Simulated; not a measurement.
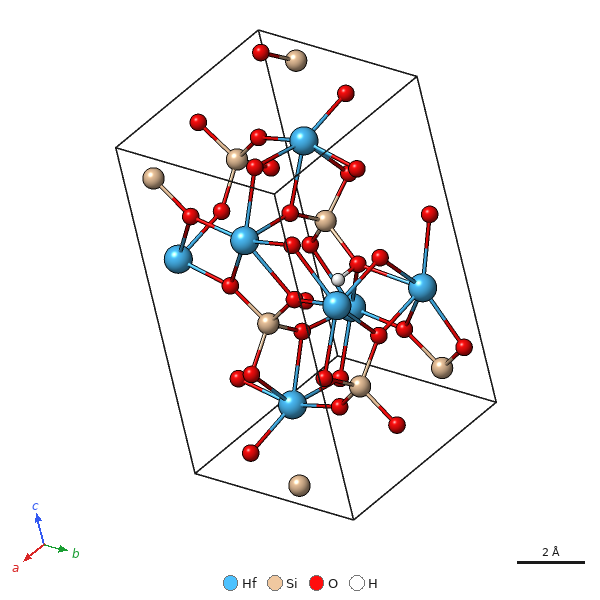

A ball-and-stick rendering, viewed from a general direction. The wireframe shows the supercell. The host is HfSiO$_{4}$, in a cell of 36 sites, and the cell carries a charge of +1.

What imperfection does the supercell contain?

An interstitial hydrogen atom. It is bonded to one O at about 1.0 Å. Some metal-metal contacts may not be counted.

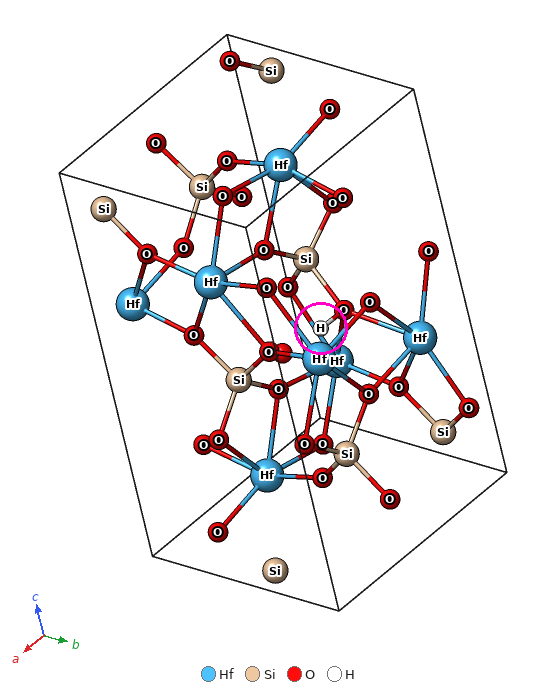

The same cell with a ring at the defect's site.

The atoms were relaxed in the host's cell with DFT PBE, scalar-relativistic, plane waves, PAW.

Cost: the PBE relaxation behind this (37 atoms in its input) needed 94 s (wall time) on 8 threads of Arm Neoverse V1, with a peak memory of 2.8 GiB. The machine was shared, so the time is rough. The program was a development build.
